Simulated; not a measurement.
**PtTe$_{2}$: geometry relaxation (part 1 of 2)**

The run: geometry relaxation of PtTe$_{2}$ (3 atoms in the cell). Method and program: DFT PBEsol+D3(BJ), scalar-relativistic, plane waves, PAW, PAW set soft_1, no spin polarisation.

The structure derives from an entry of the Crystallography Open Database. Figures and captions count atoms from 1; the log counts them from 0 in places.

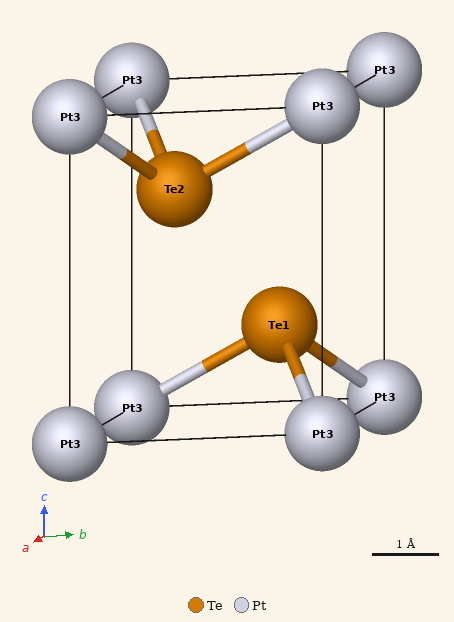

Fig. 1: The structure as given in the input (ball-and-stick view of the cell of the calculation, seen slightly off an axis; atoms are numbered from 1 in the order of the input). An atom can appear more than once, as a periodic image. Near neighbours in the periodic cell (some may lie outside the picture): Te has 3 Pt at 2.67 Å; Pt has 6 Te at 2.67 Å.

### Results in brief

| quantity | value |
| --- | --- |
| outcome | converged |
| space group (tolerance 0.01 Å) | P-3m1 (164) |
| electrons treated | 50 |
| free energy | −26191.4619 eV |
| Fermi energy | 14.823 eV |
| gap on the k-point mesh | none (metallic) |
| pressure | −0.02 GPa |
| final volume | 69.02 Å³ |
| largest force (length of the vector) at the end | 0.002 eV/Å |
| final cell | a = 4.010 Å, b = 4.010 Å, c = 4.956 Å, α = 90.00°, β = 90.00°, γ = 120.00° |
| hardware | 4 threads of Arm Neoverse N1, 98 GiB of memory available, shared host |
| wall time | 41 s (CPU time 2.6 min) |
| peak memory | 0.52 GiB |

Warnings of the run: the PAW datasets were made with another functional. Spin–orbit coupling is left out, which matters for Pt.

### Input file
```yaml
crystal:
  lattice:
    - [3.994066785, 0.0, 0.0]
    - [-1.9970333925, 3.4589633002, 0.0]
    - [0.0, 0.0, 5.0158289751]
  atoms:
    - { symbol: Te, position: [0.3333333333, 0.6666666667, 0.2691646104] }
    - { symbol: Te, position: [0.6666666667, 0.3333333333, 0.7308353896] }
    - { symbol: Pt, position: [0.0, 0.0, 0.0] }
basis:
  ecutwfc: 420
kpoints:
  mp_grid: { grid: [12, 12, 8] }
hamiltonian:
  xc: pbesol
  pseudopotentials: { kind: paw, paw: { folder: soft_1 } }
  dispersion: d3bj
scf:
  occupations: { method: gaussian, width: 0.1 }
output:
  forces: true
  stress: true
  eigenvalues: true
relax:
  adjacent_minimum: "off"
  f_tol: 0.005
  max_steps: 80
  cell: { stress_tol: 0.05 }
```

Command:
```bash
dft run input.yaml --threads 4 --pin off --max-ram 8192MiB --backend cpu --events-out ev --progress --plain --runs-dir out
```

### The program's output
```
Warning: [file] the record states the generating functional pbe (its physics header spells it `PBE`), which answers neither for hamiltonian.xc's functional nor for the pbesol family's — results may be inconsistent (PPs are generated against a specific XC)
Warning: [file] the record states the generating functional pbe (its physics header spells it `PBE`), which answers neither for hamiltonian.xc's functional nor for the pbesol family's — results may be inconsistent (PPs are generated against a specific XC)
Engine: dft, aarch64-unknown-linux-gnu
Pseudopotentials: kind: paw
Pseudopotential: Te, paw, valence charge 16, recommended cutoff 420 eV (normal), [file]
Pseudopotential: Pt, paw, valence charge 18, recommended cutoff 420 eV (normal), [file]
Functional definition: PBEsol
  exchange = pbesol_x
  correlation = pbesol_c
Crystal: 3 atoms, lattice volume = 69.295 Å³
Basis set: ecut = 420 eV, 1385 PW (Γ), exchange–correlation on 54×54×72 points (8 copies of the dense FFT grid, shifted against one another)
Bands: 30, of which v1, the nominal top of the filled ones, is band 25 counted from 1 (24 counted from 0)
Symmetry: 12 space group operations
Space group: P-3m1 (ITA 164), of the structure as read, at distance tolerance 4.1e-5 Å
k-points: 131 of 1152
Non-local potential: Te, projectors of the file, l = 0: 2, l = 1: 2, l = 2: 2, l = 3: 1
Non-local potential: Pt, projectors of the file, l = 0: 3, l = 1: 2, l = 2: 2, l = 3: 1
PAW form: soft (Blöchl's): semilocal exchange-correlation on the pseudo side does not see the compensation charge
PAW frozen core: Te, regenerated for the run's functional, and the local potential with it (the file was generated under x = pbe(κ = 0.804, μ = 0.2195149727645171), c = pbe(β = 0.06672455060314922))
PAW frozen core: Pt, regenerated for the run's functional, and the local potential with it (the file was generated under x = pbe(κ = 0.804, μ = 0.2195149727645171), c = pbe(β = 0.06672455060314922))
PAW one-centre angular grid: Te, 590 points (default); XC on 64 Gauss nodes
PAW one-centre angular grid: Pt, 590 points (default); XC on 64 Gauss nodes
Initial density: superposition of atomic densities (chi_scale 0.1, normalization cell, long waves kept (reshape's long-wave potential 0.00 eV rms))
Initial wavefunctions: pseudopotential atomic-orbital guess
Functional: x = pbesol(κ = 0.804, μ = 0.12345679012345678), c = pbesol(β = 0.046)
SCF iter   1: F=—  HF=-26192.465526 eV  |F-HF|=—  |Δ(HF+E_count)|=         —  Δρ=7.94e-2  dr2=5.72e0  ethr=3.10e-3  ⟨swp⟩=7.5  Hψ=18321  notcnv=0
preconditioner: auto → Kerker (q_TF=auto, 2.584 Å⁻¹)  [metal: Δε(μ)=0.050 eV  Ē_g=9.009 eV  σ=0.100 eV  W_gap=0.26  n_scr=22 (ndim 8)  ℏωp=20.9 eV  f_vac=0.001  D(μ)=0.72/eV (n_scr^D=2)]
SCF iter   2: F=—  HF=-26191.659863 eV  |F-HF|=—  |Δ(HF+E_count)|=   8.06e-1  Δρ=3.67e-2  dr2=1.26e0  ethr=3.10e-3  ⟨swp⟩=2.0  Hψ=6243  notcnv=0  defer=83
SCF iter   3: F=—  HF=-26191.460063 eV  |F-HF|=—  |Δ(HF+E_count)|=   2.00e-1  Δρ=5.42e-3  dr2=1.64e-2  ethr=2.52e-3  ⟨swp⟩=2.0  Hψ=5309  notcnv=0  defer=83
SCF iter   4: F=—  HF=-26191.459467 eV  |F-HF|=—  |Δ(HF+E_count)|=   5.96e-4  Δρ=6.77e-4  dr2=5.05e-4  ethr=3.28e-5  ⟨swp⟩=2.1  Hψ=7208  notcnv=0  defer=79
SCF iter   5: F=—  HF=-26191.459437 eV  |F-HF|=—  |Δ(HF+E_count)|=   2.92e-5  Δρ=2.35e-4  dr2=7.65e-5  ethr=1.01e-6  ⟨swp⟩=3.0  Hψ=7018  notcnv=0  defer=79
SCF iter   6: F=—  HF=-26191.459423 eV  |F-HF|=—  |Δ(HF+E_count)|=   1.46e-5  Δρ=7.54e-5  dr2=9.48e-6  ethr=1.53e-7  ⟨swp⟩=3.0  Hψ=7203  notcnv=0  defer=79
SCF iter   7: F=—  HF=-26191.459421 eV  |F-HF|=—  |Δ(HF+E_count)|=   1.49e-6  Δρ=2.84e-5  dr2=8.85e-7  ethr=1.90e-8  ⟨swp⟩=3.0  Hψ=6798  notcnv=0  defer=79
SCF iter   8: F=—  HF=-26191.459421 eV  |F-HF|=—  |Δ(HF+E_count)|=   5.91e-8  Δρ=9.11e-6  dr2=1.14e-7  ethr=2.00e-10  ⟨swp⟩=10.2  Hψ=20218  notcnv=0
SCF iter   9: F=-26191.459421 eV  HF=-26191.459421 eV  |F-HF|=2.13e-9  |Δ(HF+E_count)|=  6.69e-10  Δρ=3.39e-6  dr2=1.25e-8  ethr=2.00e-10  ⟨swp⟩=4.1  Hψ=12480  notcnv=0
SCF 1 converged in 9 iterations: F = -26191.459421 eV  dr2 = 1.25e-8
  greatest PAW one-centre occupation: 1.000 electrons in one spin orbital (limit 2), on the Pt atom at site 2 (counted from 0), in its partial waves of l = 0
relax step   1: F+E_penalty+E_count = -26191.45942137 eV  Δ(F+E_penalty+E_count) = +0.000e0 eV  max|allowed force component| = 4.622e-2 eV/Å  Δτ_max = 0.0000 Å  P = +0.082 GPa  Ω = 69.295 Å³  (9 SCF iters, dr2 threshold 1.00e-7 eV, accepted)
Crystal: 3 atoms, lattice volume = 68.394 Å³
Basis set: ecut = 420 eV, 1373 PW (Γ), exchange–correlation on 54×54×72 points (8 copies of the dense FFT grid, shifted against one another)
Initial density: handed on by an earlier stage of this run
Initial wavefunctions: those handed on with the density
iter 1 solved again at ethr=1.51e-6 eV; its pass at ethr=3.10e-3 eV (dr2=7.54e-4 eV) is discarded
SCF iter   1: F=—  HF=-26191.455893 eV  |F-HF|=—  |Δ(HF+E_count)|=         —  Δρ=1.50e-3  dr2=7.49e-4  ethr=1.51e-6  ⟨swp⟩=1.5  Hψ=24695  notcnv=0
preconditioner: auto → Kerker (q_TF=auto, 2.590 Å⁻¹)  [metal: Δε(μ)=0.018 eV  Ē_g=9.217 eV  σ=0.100 eV  W_gap=0.10  n_scr=22 (ndim 8)  ℏωp=21.1 eV  f_vac=0.003  D(μ)=1.27/eV (n_scr^D=8)]
SCF iter   2: F=—  HF=-26191.455835 eV  |F-HF|=—  |Δ(HF+E_count)|=   5.72e-5  Δρ=8.74e-4  dr2=2.96e-4  ethr=1.50e-6  ⟨swp⟩=1.0  Hψ=3930  notcnv=0
SCF iter   3: F=—  HF=-26191.455806 eV  |F-HF|=—  |Δ(HF+E_count)|=   2.93e-5  Δρ=1.80e-4  dr2=2.61e-5  ethr=5.93e-7  ⟨swp⟩=2.3  Hψ=5058  notcnv=0
SCF iter   4: F=—  HF=-26191.455801 eV  |F-HF|=—  |Δ(HF+E_count)|=   4.94e-6  Δρ=5.99e-5  dr2=4.22e-6  ethr=5.22e-8  ⟨swp⟩=2.1  Hψ=5301  notcnv=0
SCF iter   5: F=-26191.455801 eV  HF=-26191.455801 eV  |F-HF|=7.05e-8  |Δ(HF+E_count)|=   5.69e-7  Δρ=1.44e-5  dr2=2.80e-7  ethr=6.00e-10  ⟨swp⟩=5.7  Hψ=19266  notcnv=0
SCF 2 converged in 5 iterations: F = -26191.455801 eV  dr2 = 2.80e-7
relax step   2: F+E_penalty+E_count = -26191.45580051 eV  Δ(F+E_penalty+E_count) = +3.621e-3 eV  max|allowed force component| = 2.483e-1 eV/Å  Δτ_max = 0.0311 Å  P = -0.033 GPa  Ω = 68.394 Å³  energy of the carried Pulay correction = +2.935e-4 eV  (5 SCF iters, dr2 threshold 3.00e-7 eV, rejected (line search))
Crystal: 3 atoms, lattice volume = 69.125 Å³
iter 1 solved again at ethr=8.12e-7 eV; its pass at ethr=3.10e-3 eV (dr2=4.06e-4 eV) is discarded
SCF iter   1: F=—  HF=-26191.461852 eV  |F-HF|=—  |Δ(HF+E_count)|=         —  Δρ=1.17e-3  dr2=4.17e-4  ethr=8.12e-7  ⟨swp⟩=2.4  Hψ=24227  notcnv=0
preconditioner: auto → Kerker (q_TF=auto, 2.585 Å⁻¹)  [metal: Δε(μ)=0.040 eV  Ē_g=9.205 eV  σ=0.100 eV  W_gap=0.23  n_scr=22 (ndim 8)  ℏωp=20.9 eV  f_vac=0.004  D(μ)=1.20/eV (n_scr^D=2)]
SCF iter   2: F=—  HF=-26191.461820 eV  |F-HF|=—  |Δ(HF+E_count)|=   3.23e-5  Δρ=6.75e-4  dr2=1.57e-4  ethr=8.12e-7  ⟨swp⟩=1.0  Hψ=3930  notcnv=0
SCF iter   3: F=—  HF=-26191.461806 eV  |F-HF|=—  |Δ(HF+E_count)|=   1.42e-5  Δρ=1.19e-4  dr2=9.07e-6  ethr=3.14e-7  ⟨swp⟩=2.3  Hψ=5091  notcnv=0
SCF iter   4: F=—  HF=-26191.461802 eV  |F-HF|=—  |Δ(HF+E_count)|=   3.54e-6  Δρ=3.67e-5  dr2=9.43e-7  ethr=1.81e-8  ⟨swp⟩=2.2  Hψ=5380  notcnv=0
SCF iter   5: F=—  HF=-26191.461804 eV  |F-HF|=—  |Δ(HF+E_count)|=   1.94e-6  Δρ=8.25e-6  dr2=6.03e-8  ethr=1.89e-9  ⟨swp⟩=2.1  Hψ=5261  notcnv=0
SCF iter   6: F=—  HF=-26191.461804 eV  |F-HF|=—  |Δ(HF+E_count)|=   5.50e-9  Δρ=2.68e-6  dr2=7.42e-9  ethr=1.21e-10  ⟨swp⟩=2.6  Hψ=6626  notcnv=0
SCF iter   7: F=—  HF=-26191.461804 eV  |F-HF|=—  |Δ(HF+E_count)|=   1.01e-9  Δρ=9.59e-7  dr2=8.49e-10  ethr=1.48e-11  ⟨swp⟩=2.0  Hψ=6637  notcnv=0
SCF iter   8: F=—  HF=-26191.461804 eV  |F-HF|=—  |Δ(HF+E_count)|=  1.06e-10  Δρ=2.57e-7  dr2=9.77e-11  ethr=1.70e-12  ⟨swp⟩=3.0  Hψ=7070  notcnv=0
SCF iter   9: F=-26191.461804 eV  HF=-26191.461804 eV  |F-HF|=0.00e0  |Δ(HF+E_count)|=  7.28e-12  Δρ=1.11e-7  dr2=1.15e-11  ethr=1.00e-12  ⟨swp⟩=7.0  Hψ=19695  notcnv=0
SCF 3 converged in 9 iterations: F = -26191.461804 eV  dr2 = 1.15e-11
relax step   3: F+E_penalty+E_count = -26191.46180432 eV  Δ(F+E_penalty+E_count) = -2.383e-3 eV  max|allowed force component| = 5.490e-3 eV/Å  Δτ_max = 0.0052 Å  P = -0.115 GPa  Ω = 69.125 Å³  energy of the carried Pulay correction = +5.525e-5 eV  (9 SCF iters, accepted)
Crystal: 3 atoms, lattice volume = 69.042 Å³
iter 1 solved again at ethr=4.96e-8 eV; its pass at ethr=3.10e-3 eV (dr2=2.48e-5 eV) is discarded
SCF iter   1: F=—  HF=-26191.461935 eV  |F-HF|=—  |Δ(HF+E_count)|=         —  Δρ=1.21e-4  dr2=7.13e-6  ethr=4.96e-8  ⟨swp⟩=3.0  Hψ=21571  notcnv=0
preconditioner: auto → Kerker (q_TF=auto, 2.585 Å⁻¹)  [metal: Δε(μ)=0.045 eV  Ē_g=9.208 eV  σ=0.100 eV  W_gap=0.25  n_scr=22 (ndim 8)  ℏωp=21.0 eV  f_vac=0.004  D(μ)=1.19/eV (n_scr^D=2)]
SCF iter   2: F=—  HF=-26191.461935 eV  |F-HF|=—  |Δ(HF+E_count)|=   1.50e-8  Δρ=7.08e-5  dr2=2.83e-6  ethr=1.43e-8  ⟨swp⟩=1.0  Hψ=3930  notcnv=0
SCF iter   3: F=—  HF=-26191.461934 eV  |F-HF|=—  |Δ(HF+E_count)|=   2.51e-7  Δρ=1.96e-5  dr2=7.34e-7  ethr=5.67e-9  ⟨swp⟩=1.2  Hψ=3987  notcnv=0
SCF iter   4: F=-26191.461934 eV  HF=-26191.461934 eV  |F-HF|=3.29e-8  |Δ(HF+E_count)|=   1.42e-7  Δρ=9.49e-6  dr2=8.89e-8  ethr=2.47e-10  ⟨swp⟩=5.1  Hψ=17263  notcnv=0
SCF 4 converged in 4 iterations: F = -26191.461934 eV  dr2 = 8.89e-8
relax step   4: F+E_penalty+E_count = -26191.46193418 eV  Δ(F+E_penalty+E_count) = -1.299e-4 eV  max|allowed force component| = 5.922e-3 eV/Å  Δτ_max = 0.0007 Å  P = -0.063 GPa  Ω = 69.042 Å³  energy of the carried Pulay correction = +8.207e-5 eV  (4 SCF iters, dr2 threshold 1.23e-7 eV, accepted)
Crystal: 3 atoms, lattice volume = 69.015 Å³
iter 1 solved again at ethr=2.85e-9 eV; its pass at ethr=3.10e-3 eV (dr2=1.43e-6 eV) is discarded
SCF iter   1: F=—  HF=-26191.461950 eV  |F-HF|=—  |Δ(HF+E_count)|=         —  Δρ=2.99e-5  dr2=1.27e-6  ethr=2.85e-9  ⟨swp⟩=3.1  Hψ=20417  notcnv=0
preconditioner: auto → Kerker (q_TF=auto, 2.586 Å⁻¹)  [metal: Δε(μ)=0.046 eV  Ē_g=9.211 eV  σ=0.100 eV  W_gap=0.25  n_scr=22 (ndim 8)  ℏωp=21.0 eV  f_vac=0.004  D(μ)=1.18/eV (n_scr^D=2)]
SCF iter   2: F=—  HF=-26191.461950 eV  |F-HF|=—  |Δ(HF+E_count)|=   6.02e-8  Δρ=1.30e-5  dr2=2.17e-7  ethr=2.54e-9  ⟨swp⟩=2.0  Hψ=4310  notcnv=0
SCF iter   3: F=—  HF=-26191.461950 eV  |F-HF|=—  |Δ(HF+E_count)|=   2.29e-8  Δρ=6.88e-6  dr2=8.97e-8  ethr=4.34e-10  ⟨swp⟩=1.1  Hψ=3943  notcnv=0
SCF iter   4: F=-26191.461950 eV  HF=-26191.461950 eV  |F-HF|=2.86e-9  |Δ(HF+E_count)|=   1.80e-8  Δρ=2.00e-6  dr2=7.08e-9  ethr=2.12e-11  ⟨swp⟩=4.9  Hψ=16821  notcnv=0
SCF 5 converged in 4 iterations: F = -26191.461950 eV  dr2 = 7.08e-9
```
